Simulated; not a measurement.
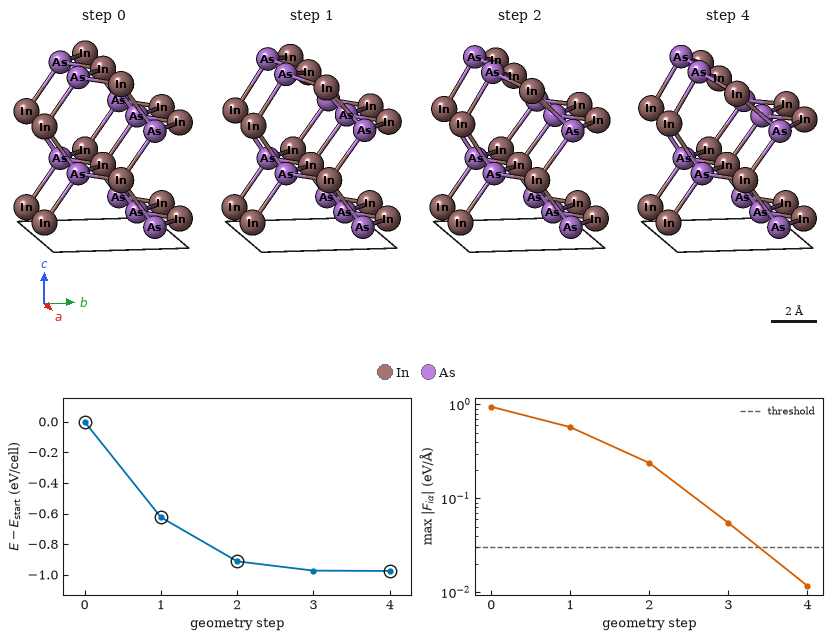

Frames of a constrained relaxation of a slab of composition InAs (cut from the F-43m phase), marked on the history of the run. Style: ball-and-stick. Shown: the cell of the calculation, outlined in the plane, without the vacuum (origin shifted), slightly off an axis.

Case: clean slab, lower planes held. The slab is the (1 1 0) face of InAs. 8 atoms are held fixed.

Computed with an electronic-structure code, DFT PBE, scalar-relativistic, plane waves, PAW.

Input file:
```yaml
crystal:
  lattice:
    - [8.7493989332, 0.0, 0.0]
    - [0.0, 6.186759317, 0.0]
    - [0.0, 0.0, 22.5620491999]
  atoms:
    - { symbol: In, position: [0.25, 0.5, 0.3545777216] }
    - { symbol: In, position: [0.75, 0.5, 0.3545777216] }
    - { symbol: As, position: [0.5, 0.25, 0.3545777216] }
    - { symbol: As, position: [0.0, 0.25, 0.3545777216] }
    - { symbol: In, position: [0.5, 0.0, 0.4515259072] }
    - { symbol: In, position: [0.0, 0.0, 0.4515259072] }
    - { symbol: As, position: [0.75, 0.75, 0.4515259072] }
    - { symbol: As, position: [0.25, 0.75, 0.4515259072] }
    - { symbol: In, position: [0.75, 0.5, 0.5484740928] }
    - { symbol: In, position: [0.25, 0.5, 0.5484740928] }
    - { symbol: As, position: [0.0, 0.25, 0.5484740928] }
    - { symbol: As, position: [0.5, 0.25, 0.5484740928] }
    - { symbol: In, position: [0.0, 0.0, 0.6454222784] }
    - { symbol: In, position: [0.5, 0.0, 0.6454222784] }
    - { symbol: As, position: [0.25, 0.75, 0.6454222784] }
    - { symbol: As, position: [0.75, 0.75, 0.6454222784] }
basis:
  ecutwfc: 420
kpoints:
  mp_grid: { grid: [2, 3, 1] }
hamiltonian:
  xc: pbe
scf:
  occupations: { method: gaussian, width: 0.1 }
output:
  forces: true
  eigenvalues: true
  write_density: true
  write_potential: true
  elf: true
  volumetric_format: npy
relax:
  adjacent_minimum: "off"
  f_tol: 0.03
  max_steps: 70
  constraints: [{ sites: [0, 1, 2, 3, 4, 5, 6, 7] }]
efield:
  axis: 3
  dipole_correction: true
  ramp_width: 0.04
```

Run as
```bash
dft run input.yaml --threads 4 --pin off --max-ram 10240MiB --backend cpu --events-out ev --progress --plain --runs-dir out
```

Q: What happens along the run?

A: The energy falls by 0.975 eV per cell of the calculation in 4 geometry steps. The largest force component left free by the constraints goes from 0.95 to 0.012 eV/Å. The largest moves, 0.56 Å, are those of In13 and In14. In13 goes at 41° to the normal (−c side). Largest moves by element: In 0.56 Å, As 0.30 Å. The cell stays as it was. Some distances before and after: As7–In9 2.679 → 2.769 Å, As11–In13 2.679 → 2.634 Å, In13–As15 2.679 → 2.647 Å, In5–As12 2.679 → 2.708 Å. Among the angles between lasting bonds that change: In10–As15–In13 109.5° → 91.8°, In5–As12–In14 109.5° → 95.8°, As11–In13–As15 109.5° → 123.1°. The run took 2.3 min on 4 threads of Arm Neoverse V2, on a shared host, peak memory 2.6 GiB. From step 0 to 1: In atoms move most (0.19 Å), energy −0.624 eV per cell of the calculation. From step 1 to 2: In atoms move most (0.19 Å), energy −0.288 eV per cell of the calculation. From step 2 to 4: In atoms move most (0.18 Å), energy −62.7 meV per cell of the calculation.

```json
{"step": "0", "E − E(0), meV/atom": "0.00", "largest force component, eV/Å": "0.9455"}
{"step": "1", "E − E(0), meV/atom": "-39.03", "largest force component, eV/Å": "0.5733"}
{"step": "2", "E − E(0), meV/atom": "-57.02", "largest force component, eV/Å": "0.2382"}
{"step": "3", "E − E(0), meV/atom": "-60.82", "largest force component, eV/Å": "0.0547"}
{"step": "4", "E − E(0), meV/atom": "-60.95", "largest force component, eV/Å": "0.0117"}
```
